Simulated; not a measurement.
System: ZnO.

```yaml
crystal:
  lattice:
    - [1.59362, -2.76023, 0.00000]
    - [-3.18723, 0.00000, 0.00000]
    - [0.00000, 0.00000, -5.15206]
  atoms:
    - { symbol: Zn, position: [0.31350, 0.67516, 0.00224] }
    - { symbol: Zn, position: [0.68429, 0.34023, 0.50535] }
    - { symbol: O, position: [0.33743, 0.64509, 0.61808] }
    - { symbol: O, position: [0.66478, 0.33951, 0.11013] }
```

Space group P1; changed on purpose from its base cell (all atoms moved at random, sigma 0.05 A a component); not relaxed (largest force 0.8 eV/Å).

Theory: DFT LDA, scalar-relativistic, plane waves, PAW.

What can the converged valence pseudo-density and electron localisation function tell about the bonding?

Answer. Zn–O (1.98 Å): the density is about 0.61 e/Å³ at the midpoint; the ELF peaks at about 0.85 in the valence shell of O, 0.6 Å from its nucleus, and is about 0.25 at the midpoint; no localised pair shows between them.

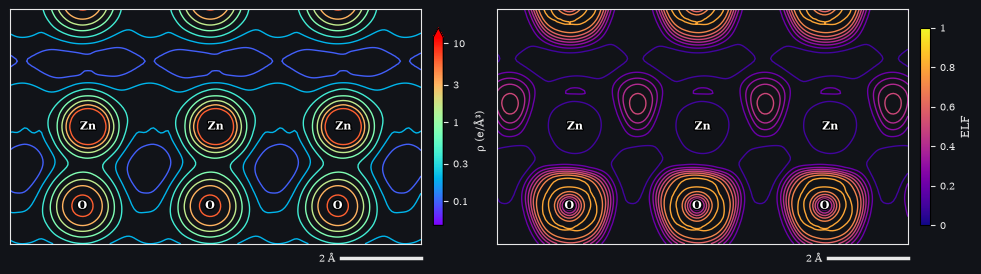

Computed valence pseudo-density and electron localisation function on the (100) plane of the conventional cell, in this order. 

The density is the valence pseudo-density of a PAW calculation; it isn't the true density close to the nuclei.

The LDA single point behind this (4 atoms in its input) took 71 s of wall time on one thread of Arm Neoverse V1, with a peak memory of 0.63 GiB. Launch command: `dft run input.yaml --threads 1 --pin off --max-ram 2560MiB --backend cpu --events-out ev --progress --plain --runs-dir out`. The host was shared with other jobs. The program was a development build.
